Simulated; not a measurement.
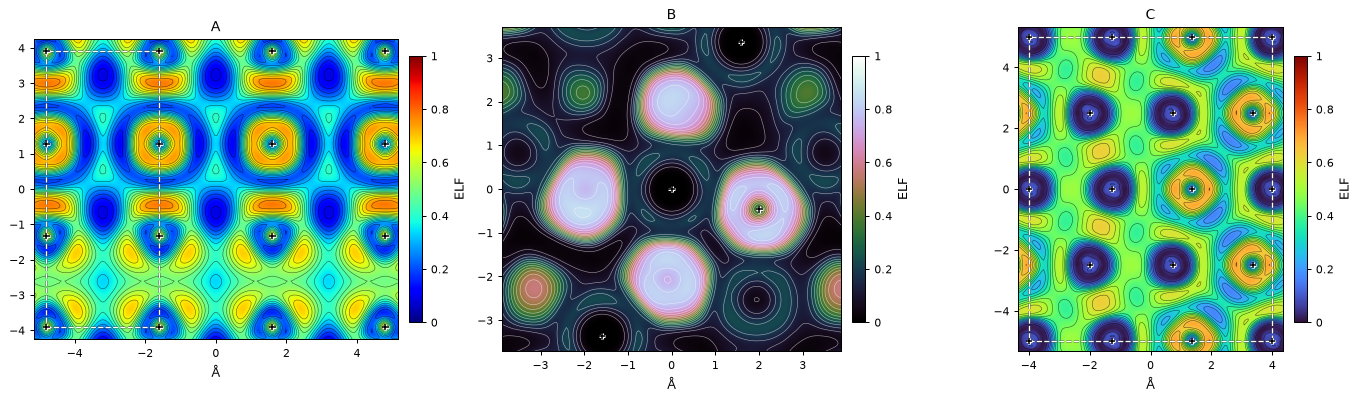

The electron localisation function of 3 systems, each on a plane through atoms (crosses mark nuclei in the plane).

All numbers below come from DFT r2SCAN, scalar-relativistic, plane waves, PAW.

System 1: Si2Mo, the (010) plane of the conventional cell. Space group I4/mmm; computed without spin polarisation.

```
Si Mo
1.0
     3.20175    0.00000    0.00000
     0.00000    3.20175    0.00000
     0.00000    0.00000    7.81867
Si Mo
4 2
Direct
  0.00000 0.00000 0.33529
  0.50000 0.50000 0.83529
  0.00000 0.00000 0.66471
  0.50000 0.50000 0.16471
  0.00000 0.00000 0.00000
  0.50000 0.50000 0.50000
```

System 2: SnO2, the (111) plane of the conventional cell. Space group Pbcn; a cell that goes back to a database of computed crystals (as listed there, or changed since), not necessarily the ambient phase.

```
CELL_PARAMETERS angstrom
4.73226 0.00000 0.00000
0.00000 5.74336 0.00000
0.00000 0.00000 5.23811
ATOMIC_POSITIONS crystal
Sn 0.50000 0.66519 0.75000
Sn 0.00000 0.83481 0.25000
Sn 0.50000 0.33481 0.25000
Sn 0.00000 0.16519 0.75000
O 0.72980 0.60762 0.07888
O 0.22980 0.89238 0.92112
O 0.77020 0.89238 0.57888
O 0.27020 0.60762 0.42112
O 0.72980 0.39238 0.57888
O 0.22980 0.10762 0.42112
O 0.77020 0.10762 0.07888
O 0.27020 0.39238 0.92112
```

System 3: Al2Ru, the (101) plane of the conventional cell. Space group Fddd; a cell that goes back to a database of computed crystals (as listed there, or changed since), not necessarily the ambient phase; computed without spin polarisation.

```xyz
24
Lattice="4.7067 0.0000 0.0000 0.0000 7.9790 0.0000 0.0000 0.0000 8.7829" Properties=species:S:1:pos:R:3 pbc="T T T"
Al    1.1767    0.6307    2.1957
Al    3.5300    4.6202    2.1957
Al    3.5300    0.6307    6.5872
Al    1.1767    4.6202    6.5872
Al    1.1767    3.3588    2.1957
Al    3.5300    7.3483    2.1957
Al    3.5300    3.3588    6.5872
Al    1.1767    7.3483    6.5872
Al    0.0000    1.3640    0.0000
Al    2.3534    5.3535    0.0000
Al    2.3534    1.3640    4.3915
Al    0.0000    5.3535    4.3915
Al    2.3534    2.6255    0.0000
Al    0.0000    6.6150    0.0000
Al    0.0000    2.6255    4.3915
Al    2.3534    6.6150    4.3915
Ru    3.5300    1.9948    2.1957
Ru    1.1767    5.9843    2.1957
Ru    1.1767    1.9948    6.5872
Ru    3.5300    5.9843    6.5872
Ru    2.3534    0.0000    0.0000
Ru    0.0000    3.9895    0.0000
Ru    0.0000    0.0000    4.3915
Ru    2.3534    3.9895    4.3915
```

Q: Which map belongs to which system?

A: Panel A is system 1, Si2Mo: the plane holds Si and Mo. Si–Mo (2.62 Å): the ELF peaks at about 0.80 in the valence shell of Si, 0.9 Å from its nucleus, and is about 0.40 at the midpoint. Panel B is system 2, SnO2: the plane holds Sn and O. Sn–O (2.06 Å): the ELF peaks at about 0.80 in the valence shell of O, 0.6 Å from its nucleus, and is about 0.25 at the midpoint (no localised pair shows between them). Panel C is system 3, Al2Ru: the plane holds Al and Ru. Al–Ru (2.57 Å): the ELF is about 0.40 at the midpoint.

Wall time of the runs: r2SCAN cell relaxation (2 runs, 3 to 6 atoms), 75 s to 2.5 min each on one thread; r2SCAN single point (12 atoms), 3.8 min on 2 threads. They ran on various Intel Xeon processors. Launch command of the longest: `dft run input.yaml --threads 2 --pin off --max-ram 5120MiB --backend cpu --events-out ev --progress --plain --runs-dir out`. Each time covers all that its run computed. The hosts were shared with other jobs. The program was a development build.
